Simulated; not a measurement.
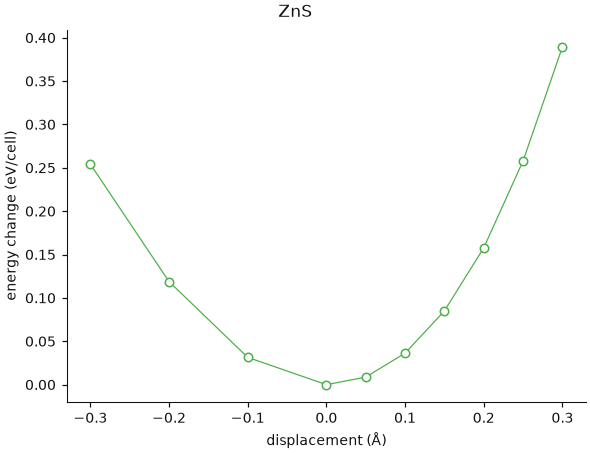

The picture above shows the energy change against displacement for ZnS, space group P6_3mc (No. 186).

Starting cell:
```xyz
8
Lattice="3.8087 0.0000 0.0000 -1.9044 3.2985 0.0000 0.0000 0.0000 12.4665" Properties=species:S:1:pos:R:3 pbc="T T T"
Zn    0.0000    0.0000    0.0014
Zn    0.0000    0.0000    6.2347
Zn    0.0000    2.1990    3.1175
Zn    1.9044    1.0995    9.3507
S     0.0000    0.0000    2.3342
S     0.0000    0.0000    8.5674
S     0.0000    2.1990    5.4551
S     1.9044    1.0995   11.6883
```

How it was computed, with an electronic-structure code: one atom of a crystal moved along a line, all else fixed, by plane-wave density functional theory with PAW datasets, free energies less that of the undisturbed cell; scalar-relativistic. Level: r2SCAN, no spin polarisation.

wave cutoff 500 eV; k mesh 6×6×2; occupations Gaussian; smearing width 0.05 eV; k shift (0, 0, 0) (mesh steps); start relaxed; moved atom 5; direction (0.7071, −0.7071, 0) (Cartesian unit vector).

Question: Is the given structure stable along this path?

Answer: Yes: the energy rises on both sides of the starting structure, which is therefore a minimum along this path.

Question: What does the calculation give for the harmonic force constant k (E = k x²/2 near the start)?

Answer: 6.73 eV/Å².

Time and hardware: 10 of the runs behind this (r2SCAN single point; inputs of 8 atoms) needed 13 to 17 s of wall time each (median 13 s), on 2 threads of Arm Neoverse V2 or Intel Xeon 6975P-C (Granite Rapids). Launch command: `dft run input.yaml --threads 2 --pin off --max-ram 5120MiB --backend cpu --events-out ev --progress --plain --runs-dir out`. The hosts were shared, and the program was a development build.
